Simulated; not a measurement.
NbW

```
W Nb
1.0
     3.23486    0.00000    0.00000
     0.00000    4.54725    0.00000
     0.00000    0.00000    4.59849
W Nb
2 2
Direct
  0.00000 0.50000 0.50000
  0.50000 0.00000 0.50000
  0.00000 0.00000 0.00000
  0.50000 0.50000 0.00000
```

Space group Cmmm; a structure from a database of computed crystals, not necessarily the ambient phase; computed pressure about −2 GPa in this cell.

Computed with an electronic-structure code, Kohn-Sham DFT of a periodic cell, r2SCAN, built-in PAW.

**Predict the valence pseudo-density and electron localisation function between the atoms.**

Nb–W (2.81 Å): the density is about 0.34 e/Å³ at the midpoint; the ELF is about 0.30 at the midpoint.

**Metal or insulator at this level of theory?**

It has no gap at the Fermi level at this level of theory.

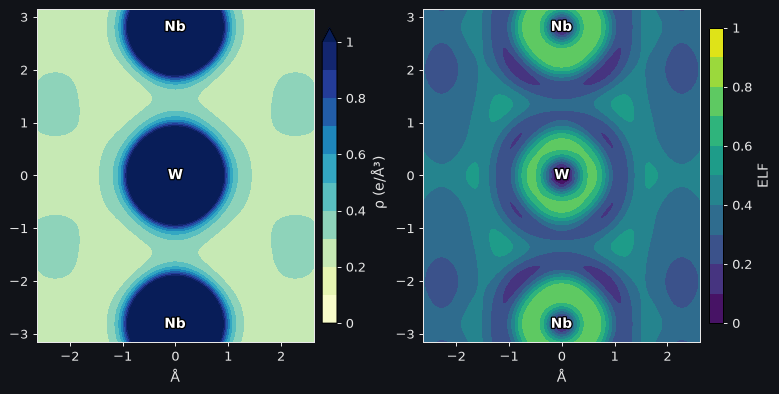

Computed valence pseudo-density and electron localisation function on the (101̄) plane of the conventional cell, in this order. 

In a PAW calculation such maps are meaningful between the atoms, not at the nuclei.

The run behind this (2 atoms in its input) took 4 s of wall time on 2 threads of Arm Neoverse V1, with a peak memory of 0.41 GiB. The command was `dft run input.yaml --threads 2 --pin off --max-ram 5632MiB --backend cpu --events-out ev --progress --plain --runs-dir out`. The host was shared, so the time is rough. The program was a development build.
